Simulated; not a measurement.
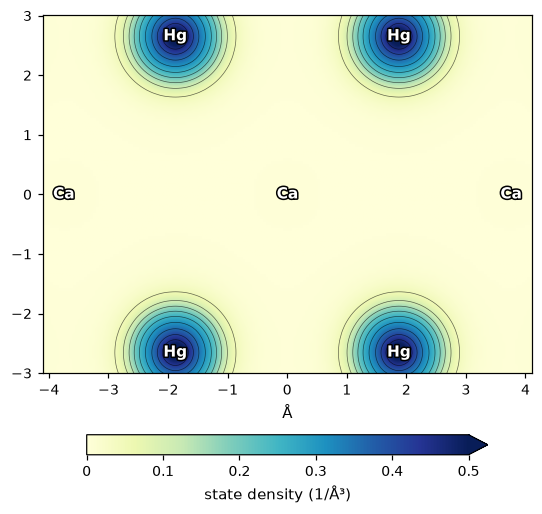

Figure 1: CaHg. Density of the Kohn–Sham states from −7.4 to −4.9 eV about the Fermi level (the lower third of the occupied valence band), scaled to one electron a cell: a map on the (11̄0) plane of the conventional cell.

Space group Pm-3m. Spin-orbit coupling, left out here, splits and shifts the levels of such heavy elements, by tenths of an eV up to several eV. The cell comes from a database of computed structures, not from a measurement.

Method: DFT PBE, scalar-relativistic, plane waves, PAW.

Core electrons are frozen (PAW), so the fields are smoothed inside the atomic spheres.

> Which atoms and orbitals make up these states?

Projected on a minimal set of atomic orbitals (Löwdin), they are Hg 5d (90 %).
- In space (atomic cells sized by Bader volumes) the density divides as Hg over 95 % and Ca little.
- Little of the density lies between the atoms' surroundings.

The run took 6.5 s on 1 thread of Arm Neoverse N1, with other jobs on the host, peak memory 0.33 GiB.
